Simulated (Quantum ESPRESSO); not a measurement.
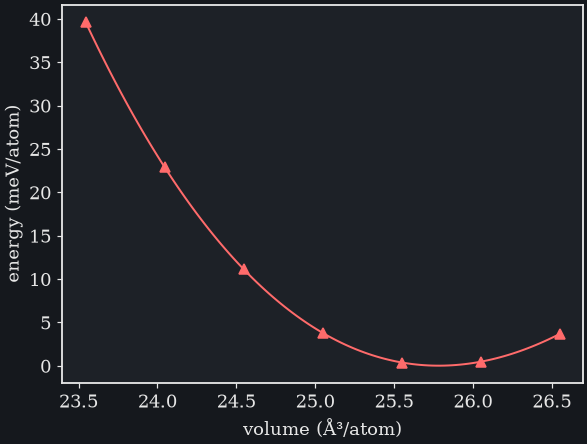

Plotted: energy against volume for HgS, space group F-43m (No. 216).

The given structure:
```cif
data_structure
_symmetry_space_group_name_H-M 'P 1'
_symmetry_Int_Tables_number 1
_cell_length_a 4.1378
_cell_length_b 4.1378
_cell_length_c 4.1378
_cell_angle_alpha 60.000
_cell_angle_beta 60.000
_cell_angle_gamma 60.000
_cell_volume 50.09
loop_
_atom_site_label
_atom_site_type_symbol
_atom_site_fract_x
_atom_site_fract_y
_atom_site_fract_z
_atom_site_occupancy
Hg1 Hg 0.00000 0.00000 0.00000 1
S1 S 0.75000 0.75000 0.75000 1
```

Method: plane-wave DFT, no spin polarisation; energies at scaled volumes of the given cell, shape and fractions fixed, counted from the fit's minimum, third-order Birch-Murnaghan fit (Quantum ESPRESSO 7.5). Level: RPBE with D4.

| setting | value |
| --- | --- |
| k mesh | 8×8×8 |
| occupations | Fermi–Dirac |
| smearing width | 0.05 eV |
| potentials | PseudoDojo 0.4.1 SR PBE standard |
| wave cutoff | 898 eV |
| density cutoff | 3592 eV |

This calculation gives: equilibrium volume 25.78 Å³/atom and bulk modulus 54.5 GPa.

Now the level changes from RPBE with D4 to PBE with D4. What happens?

The equilibrium volume hardly changes (25.78 and 25.83 Å³/atom) and the bulk modulus rises from 54.5 to 56.8 GPa (+4.2 %).

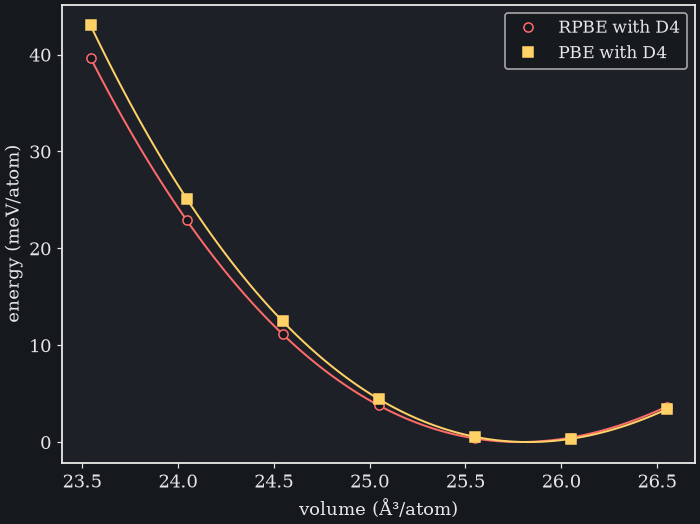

The two results together.

For RPBE with D4, limits of the calculation: potentials made for another functional; spin-orbit coupling left out, heavy elements.

For PBE with D4, limits of the calculation: spin-orbit coupling left out, heavy elements.

V0 and the bulk modulus come from third-order Birch–Murnaghan fits.

Wall-clock times with 2 atoms in the input: RPBE+D4 equation of state, 2.7 min; PBE+D4 equation of state, 2.7 min. They ran on one thread of AMD EPYC 7B13 (Zen 3). Each time covers all that its run computed. The hosts were shared with other jobs, which can slow a run.
